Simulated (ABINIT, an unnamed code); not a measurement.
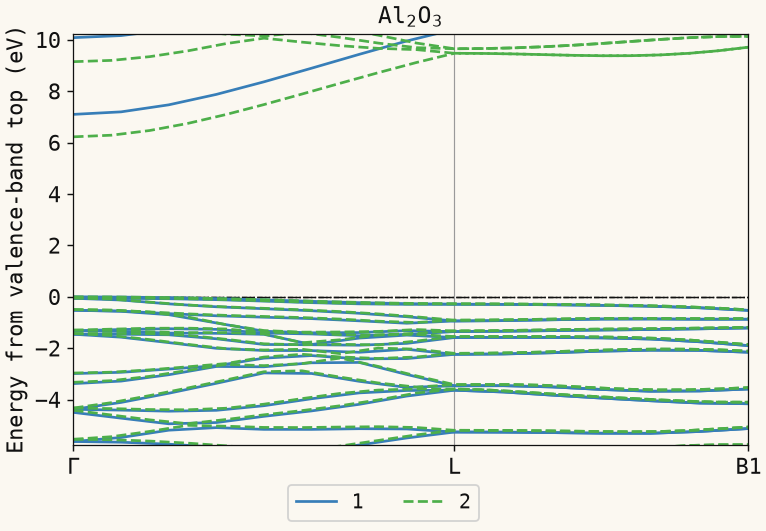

Band structures of corundum-type Al₂O₃, space group R-3c (No. 167), 10 atoms in the primitive cell (a = 4.760 Å, c = 12.996 Å (hexagonal axes)), by two methods on the same cell. Each is counted from its own valence-band top.

> Which curve is which? The methods: PBE (unnamed-code LAPW), r2SCAN (ABINIT).

1 is r2SCAN (ABINIT); 2 is PBE (unnamed-code LAPW). r2SCAN (ABINIT) gives a gap of 7.10 eV along the path and PBE (unnamed-code LAPW) gives a gap of 6.22 eV along the path.

Settings. r2SCAN (ABINIT): JTH PAW PBE v2.0, no spin polarisation, no spin-orbit coupling, 4×4×4 k mesh, 762 eV cutoff, Fermi-Dirac smearing of 0.05 eV (ABINIT 10.8.3 (patched build)). PBE (unnamed-code LAPW): all-electron LAPW, no spin polarisation, no spin-orbit coupling, 7×7×7 k mesh in the self-consistent step, Fermi-Dirac smearing of 0.05 eV (unnamed code).

In reduced coordinates of the cell that was run, L is (0.5, 0, 0) and B1 is (0.5, 0.234, −0.234). Bands are joined in order of energy. The two runs differ in program as well. The cell is at −1 GPa in r2SCAN (ABINIT) and 7 GPa in PBE (unnamed-code LAPW). LDA, GGA and most meta-GGA functionals understate gaps. r2SCAN (ABINIT): the PAW data sets were made with another functional.

Wall-clock times with 10 atoms in the input: unnamed code, 23 s on 8 threads of Intel Xeon at 2.5 GHz (Skylake/Cascade Lake). The times give a sense of scale. The hosts were shared, so the times are rough. The unnamed code was a development build.
